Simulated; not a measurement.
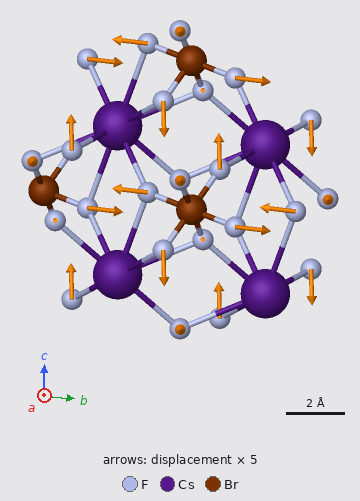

A relaxation of solid CsBrF6 (set up in R-3). The starting structure is drawn; orange arrows show the displacements (the part carried along by the change of the cell is left out), 5 times their true length.

Style: ball-and-stick. Shown: the atoms within 5.8 Å of the atom that moves most (axes of the cell of the calculation), along the a axis.

The start goes back to a measured structure.

Theory: DFT, PAW plane waves, PBE. Settings: plane-wave cutoff 420 eV; k-point mesh 4 × 4 × 4; occupations fermi dirac; smearing width 0.1 eV; no spin polarisation; cell and atoms relaxed; force threshold 0.03 eV/Å; at most 40 steps.

Question: Which element moves most?

Answer: Fluorine: up to 0.25 Å, against 0.00 Å for bromine.

Question: What happened in the run?

Answer: The largest moves relative to the cell, 0.25 Å, are those of F atoms. Br and Cs stay in place. Cell: a = b = c 5.193 → 4.701 Å (−9.5 %), α 96.5° → 97.5°, β 96.5° → 97.5°, γ 96.5° → 97.5°. Volume −26.4 %. Near-neighbour distances that change, for instance: Br–Cs 3.955 → 3.497 Å, Cs–F 3.241 → 2.857 Å, Cs–F 3.073 → 2.728 Å, Br–F 1.842 → 1.867 Å. Bond angles that change, for instance: Cs–F–Br 142.0° → 134.2°, Cs–F–Br 98.4° → 93.1°, Cs–F–Cs 110.6° → 114.6°. The space group stays R-3 (No. 148). Over 8 accepted moves (10 points after the start) the energy rises by 223 meV per atom. With the target pressure of 20 GPa, the enthalpy E + pV changes by −341 meV per atom. The largest force component goes from 1.1 to 0.00039 eV/Å. Pressure: 7.52 GPa at the start and 19.96 GPa at the end. At 2 points the geometry stayed and the basis and grid were re-selected for the new cell (energy shift of 3.5 meV per atom at most each time).

Cost: the run behind this (8 atoms in its input) took 56 s on 2 threads of Intel Xeon Platinum 8375C (Ice Lake). Command: `dft run input.yaml --threads 2 --pin off --max-ram 3584MiB --backend cpu --events-out ev --progress --plain --runs-dir out`. The host was shared, and the program was a development build.
